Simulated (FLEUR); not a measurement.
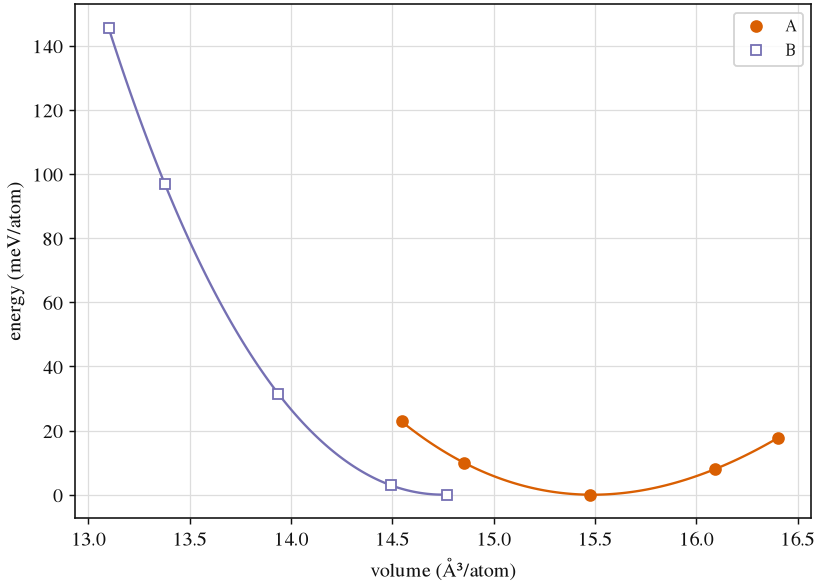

The figure compares two calculations of the energy against volume, each curve from its own zero. The first is for TiAl₃, space group Pm-3m (No. 221).

The cell holds 4 atoms.

Computed with FLEUR MaX-R8.1 (later development tree): all-electron LAPW DFT, no spin polarisation; energies at scaled volumes of the given cell, shape and fractions fixed, counted from the fit's minimum, third-order Birch-Murnaghan fit. Level: r2SCAN.

k mesh 7×7×7; occupations Fermi–Dirac; smearing width 0.05 eV; potentials all electron; program settings basis FLAPW, kmax 4.39 1/bohr.

In the second, Al is replaced by Pd on all its sites, which gives TiPd₃ in the same structure.

**Which of A and B is the second calculation, and what did the change do?**

B. The equilibrium volume falls from 15.49 to 14.75 Å³/atom (−4.8 %) and the bulk modulus rises from 115 to 203 GPa (+77 %).

For TiPd₃, limits of the calculation: the fit and the printed pressures may not fully agree, or the minimum may lie near the end of the range.

V0 and the bulk modulus come from third-order Birch–Murnaghan fits.
